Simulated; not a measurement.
System: SnO₂, space group R-3m (No. 166).

Structure:
```xyz
3
Lattice="1.6171 0.9336 4.8006 -1.6171 0.9336 4.8006 0.0000 -1.8673 4.8006" Properties=species:S:1:pos:R:3 pbc="T T T"
Sn    0.0000    0.0000    7.2009
O     0.0000    0.0000    3.4157
O     0.0000    0.0000   10.9861
```

Method: all atoms of one element of a crystal moved along a line, all else fixed, by plane-wave density functional theory with PAW datasets, free energies less that of the undisturbed cell; scalar-relativistic. Level: LDA, no spin polarisation.

wave cutoff 420 eV; k mesh 12×12×12; occupations Gaussian; smearing width 0.05 eV; k shift (0, 0, 0) (mesh steps); start as given; moved element Sn; direction (0, −0.8785, 0.4777) (Cartesian unit vector).

What does the calculation give for the energy change and force along the direction (sum over moved atoms) against displacement? The displacement takes the values −0.300, −0.150, 0.000, 0.225 Å.

The energy rises on both sides of the starting structure, which is therefore the lowest of these points. The energy change is 0.7533 eV/cell at displacement −0.300 Å and 0.3847 eV/cell at 0.225 Å; the lowest computed point is at displacement 0.000 Å (0.0000 eV/cell), and no other minimum shows among the points. The force along the direction (sum over moved atoms) falls from 6.11 eV/Å at displacement −0.300 Å to −3.86 eV/Å at 0.225 Å, and changes sign near 0.00 Å.

```csv
displacement (Å),energy change (eV/cell),force along the direction (sum over moved atoms) (eV/Å)
-0.300,0.7533,6.11
-0.150,0.1591,2.25
0.000,0.0000,0.00
0.225,0.3847,-3.86
```

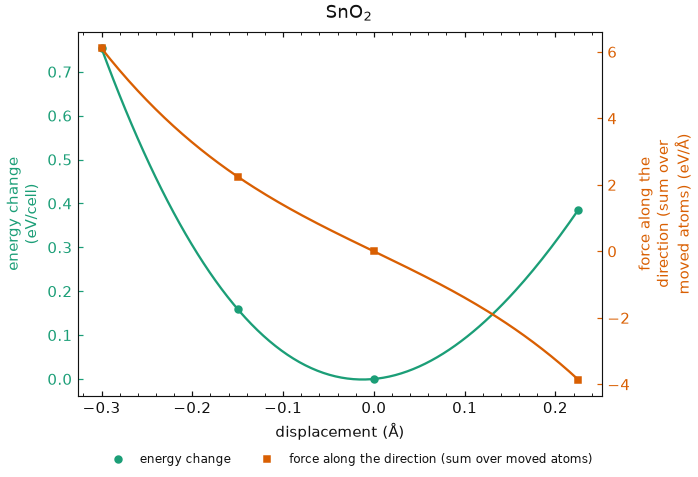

Note: reference crystal is not relaxed.

Timing: 4 of the runs behind this (LDA single point; inputs of 3 atoms) took 22 to 55 s of wall time each, on one thread of Intel Xeon at 2.5 GHz (Skylake/Cascade Lake), where recorded. Launch command of the longest: `dft run input.yaml --threads 1 --pin off --max-ram 1228MiB --backend cpu --events-out ev --progress --plain --runs-dir out`. Some hosts were shared, so the times are rough. The program was a development build.
